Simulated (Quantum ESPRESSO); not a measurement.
## ZnO: single-point calculation

- system: ZnO (2 atoms in the cell)
- method: Kohn-Sham DFT of a periodic cell, PBE, SSSP 1.3 efficiency PBE, no spin polarisation (Quantum ESPRESSO 7.5)

The structure derives from a Materials Project entry.

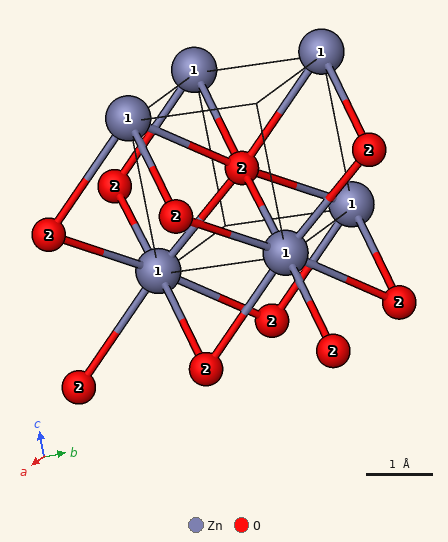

Fig. 1: The structure as given in the input (ball-and-stick view of the reduced cell, seen slightly off an axis; bonded neighbours outside the cell are drawn too; atoms are numbered from 1 in the order of the input). An atom can appear more than once, as a periodic image. Near neighbours in the periodic cell (some may lie outside the picture): Zn has 6 O at 2.05 to 2.38 Å; O has 6 Zn at 2.05 to 2.38 Å.

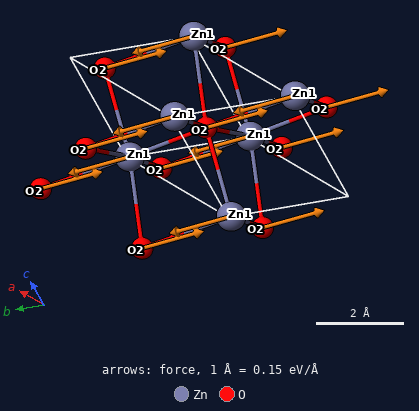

Fig. 2: Forces on the atoms as orange arrows (ball-and-stick view of the reduced cell, seen at an oblique angle; bonded neighbours outside the cell are drawn too; atoms are numbered from 1 in the order of the input). The largest act on Zn1 (0.25 eV/Å); O2 (0.25 eV/Å). The geometry is not a stationary point of this energy.

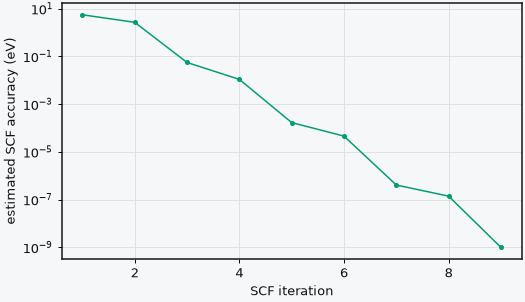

Fig. 3: Convergence of the self-consistent field: estimated SCF accuracy against the iteration. The field takes 9 iterations in all.

These pictures come from the run below.

## Input
```
&CONTROL
  calculation = 'scf'
  prefix = 'pwscf'
  outdir = './tmp'
  pseudo_dir = './pseudo'
  tprnfor = .true.
  tstress = .true.
  disk_io = 'nowf'
/
&SYSTEM
  ibrav = 0
  nat = 2
  ntyp = 2
  ecutwfc = 55
  ecutrho = 440
  nbnd = 20
  occupations = 'smearing'
  smearing = 'fd'
  degauss = 0.00367493
/
&ELECTRONS
  conv_thr = 4d-10
  electron_maxstep = 120
  mixing_beta = 0.5
/
ATOMIC_SPECIES
Zn    65.3800 Zn_pbe_v1.uspp.F.UPF
O     15.9990 O.pbe-n-kjpaw_psl.0.1.UPF
CELL_PARAMETERS angstrom
  -0.0779554800    2.1600576500    2.1802640100
   2.1597757900   -0.1103616900    2.2126702200
   2.1237086700    2.1563967300   -0.0742945600
ATOMIC_POSITIONS crystal
Zn     0.9845877400    0.0168589400    0.9781076000
O      0.5154122600    0.4831410600    0.5218924000
K_POINTS automatic
10 10 10 0 0 0
```

Launch command:
```bash
OMP_NUM_THREADS=1 pw.x -in pw.in > pw.out
```

## What the program printed
```
This program is part of the open-source Quantum ESPRESSO suite
     for quantum simulation of materials; please cite
         "P. Giannozzi et al., J. Phys.:Condens. Matter 21 395502 (2009);
         "P. Giannozzi et al., J. Phys.:Condens. Matter 29 465901 (2017);
         "P. Giannozzi et al., J. Chem. Phys. 152 154105 (2020);
          URL
     in publications or presentations arising from this work. More details at

     file O.pbe-n-kjpaw_psl.0.1.UPF: wavefunction(s)  2P renormalized

     G-vector sticks info
     --------------------
     sticks:   dense  smooth     PW     G-vecs:    dense   smooth      PW
     Sum        1055     527    171                22661     8021    1525

     Using Slab Decomposition

     bravais-lattice index     =            0
     lattice parameter (alat)  =       5.8016  a.u.
     unit-cell volume          =     145.3145 (a.u.)^3
     number of atoms/cell      =            2
     number of atomic types    =            2
     number of electrons       =        26.00
     number of Kohn-Sham states=           20
     kinetic-energy cutoff     =      55.0000  Ry
     charge density cutoff     =     440.0000  Ry
     scf convergence threshold =      4.0E-10
     mixing beta               =       0.5000
     number of iterations used =            8  plain     mixing
     Exchange-correlation= SLA  PW   PBX  PBC
                           (   1   4   3   4   0   0   0)

     celldm(1)=   5.801637  celldm(2)=   0.000000  celldm(3)=   0.000000
     celldm(4)=   0.000000  celldm(5)=   0.000000  celldm(6)=   0.000000

     crystal axes: (cart. coord. in units of alat)
               a(1) = (  -0.025392   0.703580   0.710162 )
               a(2) = (   0.703488  -0.035947   0.720717 )
               a(3) = (   0.691741   0.702388  -0.024199 )

     reciprocal axes: (cart. coord. in units 2 pi/alat)
               b(1) = ( -0.679106  0.692840  0.697429 )
               b(2) = (  0.693192 -0.659325  0.678000 )
               b(3) = (  0.715736  0.695955 -0.663914 )

     PseudoPot. # 1 for Zn read from file:
     Zn_pbe_v1.uspp.F.UPF
     Pseudo is Ultrasoft, Zval = 20.0
     Generated by new atomic code, or converted to UPF format
     Using radial grid of  943 points,  6 beta functions with:
                l(1) =   0
                l(2) =   0
                l(3) =   1
                l(4) =   1
                l(5) =   2
                l(6) =   2
     Q(r) pseudized with  8 coefficients,  rinner =    1.100   1.100   1.100
                                                       1.100   1.100

     PseudoPot. # 2 for O  read from file:
     O.pbe-n-kjpaw_psl.0.1.UPF
     Pseudo is Projector augmented-wave + core cor, Zval =  6.0
     Generated using "atomic" code by A. Dal Corso  v.5.0.99 svn rev. 10869
     Shape of augmentation charge: BESSEL
     Using radial grid of 1095 points,  4 beta functions with:
                l(1) =   0
                l(2) =   0
                l(3) =   1
                l(4) =   1
     Q(r) pseudized with 0 coefficients

     atomic species   valence    mass     pseudopotential
     Zn               20.00    65.38000     Zn( 1.00)
     O                 6.00    15.99900     O ( 1.00)

     No symmetry found

   Cartesian axes

     site n.     atom                  positions (alat units)
         1        Zn     tau(   1) = (   0.6634563   1.3791414   0.6876976  )
         2        O      tau(   2) = (   0.6878110   0.7118372   0.7016049  )

     number of k points=   504  Fermi-Dirac smearing, width (Ry)=  0.0037

     Number of k-points >= 100: set verbosity='high' to print them.

     Dense  grid:    22661 G-vectors     FFT dimensions: (  40,  40,  40)

     Smooth grid:     8021 G-vectors     FFT dimensions: (  27,  27,  27)

     Check: negative core charge=   -0.000001

     Initial potential from superposition of free atoms

     starting charge      25.9999, renormalised to      26.0000
     Starting wfcs are   17 randomized atomic wfcs +    3 random wfcs

     Self-consistent Calculation

     iteration #  1     ecut=    55.00 Ry     beta= 0.50
     Davidson diagonalization with overlap
     ethr =  1.00E-02,  avg # of iterations =  4.4

     total energy              =    -503.10188567 Ry
     estimated scf accuracy    <       0.41070116 Ry

     iteration #  2     ecut=    55.00 Ry     beta= 0.50
     Davidson diagonalization with overlap
     ethr =  1.58E-03,  avg # of iterations =  2.0

     total energy              =    -503.22068833 Ry
     estimated scf accuracy    <       0.20084035 Ry

     iteration #  3     ecut=    55.00 Ry     beta= 0.50
     Davidson diagonalization with overlap
     ethr =  7.72E-04,  avg # of iterations =  1.9

     total energy              =    -503.25802185 Ry
     estimated scf accuracy    <       0.00409652 Ry

     iteration #  4     ecut=    55.00 Ry     beta= 0.50
     Davidson diagonalization with overlap
     ethr =  1.58E-05,  avg # of iterations =  3.2

     total energy              =    -503.25842886 Ry
     estimated scf accuracy    <       0.00081077 Ry

     iteration #  5     ecut=    55.00 Ry     beta= 0.50
     Davidson diagonalization with overlap
     ethr =  3.12E-06,  avg # of iterations =  2.2

     total energy              =    -503.25851625 Ry
     estimated scf accuracy    <       0.00001255 Ry

     iteration #  6     ecut=    55.00 Ry     beta= 0.50
     Davidson diagonalization with overlap
     ethr =  4.83E-08,  avg # of iterations =  2.0

     total energy              =    -503.25851854 Ry
     estimated scf accuracy    <       0.00000339 Ry

     iteration #  7     ecut=    55.00 Ry     beta= 0.50
     Davidson diagonalization with overlap
     ethr =  1.30E-08,  avg # of iterations =  2.0

     total energy              =    -503.25851872 Ry
     estimated scf accuracy    <       0.00000003 Ry

     iteration #  8     ecut=    55.00 Ry     beta= 0.50
     Davidson diagonalization with overlap
     ethr =  1.13E-10,  avg # of iterations =  2.0

     total energy              =    -503.25851874 Ry
     estimated scf accuracy    <       0.00000001 Ry

     iteration #  9     ecut=    55.00 Ry     beta= 0.50
     Davidson diagonalization with overlap
     ethr =  4.27E-11,  avg # of iterations =  1.9

     End of self-consistent calculation

     Number of k-points >= 100: set verbosity='high' to print the bands.

     the Fermi energy is    10.5623 ev

!    total energy              =    -503.25851874 Ry
     estimated scf accuracy    <          7.4E-11 Ry
     smearing contrib. (-TS)   =      -0.00000445 Ry
     internal energy E=F+TS    =    -503.25851429 Ry

     The total energy is F=E-TS. E is the sum of the following terms:
     one-electron contribution =    -371.78038458 Ry
     hartree contribution      =     198.24691692 Ry
     xc contribution           =     -49.70274705 Ry
     ewald contribution        =    -270.49907740 Ry
     one-center paw contrib.   =      -9.52322218 Ry

     convergence has been achieved in   9 iterations

     Forces acting on atoms (cartesian axes, Ry/au):

     atom    1 type  1   force =     0.00047302    0.00961759   -0.00016540
     atom    2 type  2   force =    -0.00047302   -0.00961759    0.00016540

     Total force =     0.013620     Total SCF correction =     0.000035

     Computing stress (Cartesian axis) and pressure

          total   stress  (Ry/bohr**3)                   (kbar)     P=      -67.83
  -0.00055769   0.00027126   0.00008239          -82.04       39.90       12.12
   0.00027126  -0.00022049   0.00023494           39.90      -32.44       34.56
   0.00008239   0.00023494  -0.00060517           12.12       34.56      -89.02

=------------------------------------------------------------------------------=
   JOB DONE.
=------------------------------------------------------------------------------=
```

## Summary

```csv
quantity,value
outcome,converged
space group (tolerance 0.01 Å),P1 (1)
electrons treated,26
free energy,−6847.1810 eV
Fermi energy,10.562 eV
gap on the k-point mesh,0.43 eV
pressure,−6.78 GPa
largest force (length of the vector),0.248 eV/Å
hardware,"1 thread of Intel Xeon @ 2.50GHz (Skylake/Cascade Lake), 16 GiB of memory available, shared host"
wall time,2.4 min
peak memory,0.27 GiB
```
